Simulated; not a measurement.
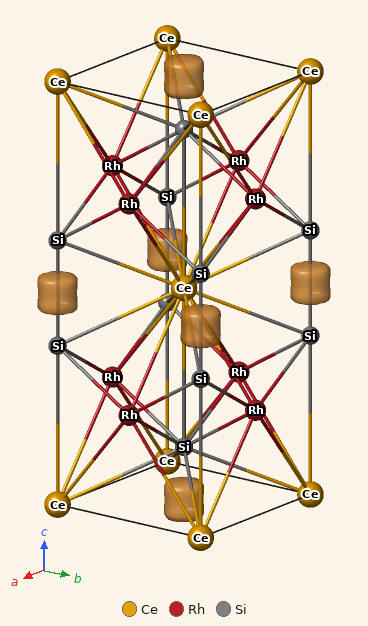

The picture shows: CeSi₂Rh₂. Isosurface of the ELF at 0.75 (orange), seen at an oblique angle. Only the valence region is drawn (cores and ρ < 0.01 e/Å³ removed). Sticks mark near contacts.

Space group I4/mmm; a structure from a database of computed crystals, not necessarily the ambient phase; computed pressure about −8 GPa in this cell; the SCF solution may not be the lowest one; no Hubbard U on the f states and no spin–orbit coupling; spin-polarised.

Computed with an electronic-structure code, Kohn-Sham DFT of a periodic cell, LDA, built-in PAW.

Input file:

```
crystal:
  lattice:
    - [-2.0490912874, 2.0490912874, 5.0413544481]
    - [2.0490912874, -2.0490912874, 5.0413544481]
    - [2.0490912874, 2.0490912874, -5.0413544481]
  atoms:
    - { symbol: Ce, position: [0.0, 0.0, 0.0], spin: 1.0 }
    - { symbol: Rh, position: [0.25, 0.75, 0.5], spin: 0.6 }
    - { symbol: Rh, position: [0.75, 0.25, 0.5], spin: 0.6 }
    - { symbol: Si, position: [0.37562258, 0.37562258, 0.0] }
    - { symbol: Si, position: [0.62437742, 0.62437742, 0.0] }
hamiltonian:
  xc: lda
  pseudopotentials: { kind: paw }
magnetization:
  spin_polarized: true
kpoints:
  mp_grid: { grid: [9, 9, 9] }
scf:
  occupations: { method: fermi_dirac, width: 0.05 }
  n_extra_bands: 12
output:
  forces: true
  stress: true
  eigenvalues: true
  dos: { projected: true, de: 0.05, nscf_kmesh: { grid: [14, 14, 14] } }
  write_density: true
  write_potential: true
  elf: true
  volumetric_format: npy
```

Launched as:

```sh
dft run input.yaml --threads 2 --pin off --max-ram 5632MiB --backend cpu --events-out ev --progress --plain --runs-dir out
```

Below, planes, directions and counts refer to the conventional cell (a = 4.10 Å, b = 4.10 Å, c = 10.08 Å, α = 90.00°, β = 90.00°, γ = 90.00°).

**What do the ELF domains correspond to?**

The surface consists of two regions between bonded Si–Si atoms, counted in one cell of 10 atoms. Regions shared between cells count once.

Values along the shortest contacts:
Si–Rh (2.41 Å): the ELF peaks at about 0.65 in the valence shell of Si, 0.8 Å from its nucleus, and is about 0.40 at the midpoint. Si–Si (2.51 Å): the ELF peaks at about 0.80 between the atoms.

The run behind this (5 atoms in its input) took 72 s on 2 threads of Arm Neoverse V1, with a peak memory of 0.89 GiB. The host was shared with other jobs. The program was a development build.
